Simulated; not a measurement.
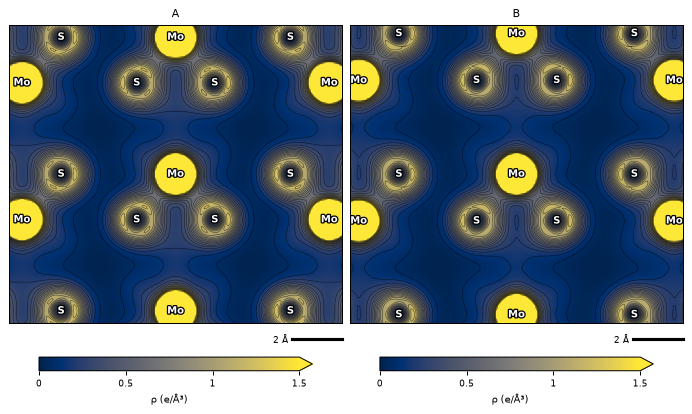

MoS₂. The valence pseudo-density of two cells that differ in size, on the (110) plane of each (indices in the axes of the calculation cell), at one length scale and on one colour scale: B has 18.6 Å³ an atom and A 17.1.

Computed with Kohn-Sham DFT of a periodic cell, PBE, built-in PAW small core.

The density is the valence pseudo-density of a PAW calculation; it isn't the true density close to the nuclei.

**What does the compression do to the bonding and the properties?**

From the larger cell to the smaller, the shortest Mo–S contact goes from 2.44 to 2.38 Å, and the density at its midpoint from 0.57 to 0.64 e/Å³; the pressure goes from −3.5 to 9 GPa; the Kohn–Sham gap goes from 0.96 eV to 0.89 eV.

Of two timed runs behind this (PBE single point; inputs of 6 atoms), the shorter took 3.5 s of wall time and the longer 3.6 s, on 2 threads of Arm Neoverse V1. The hosts were shared with other jobs. The program was a development build.
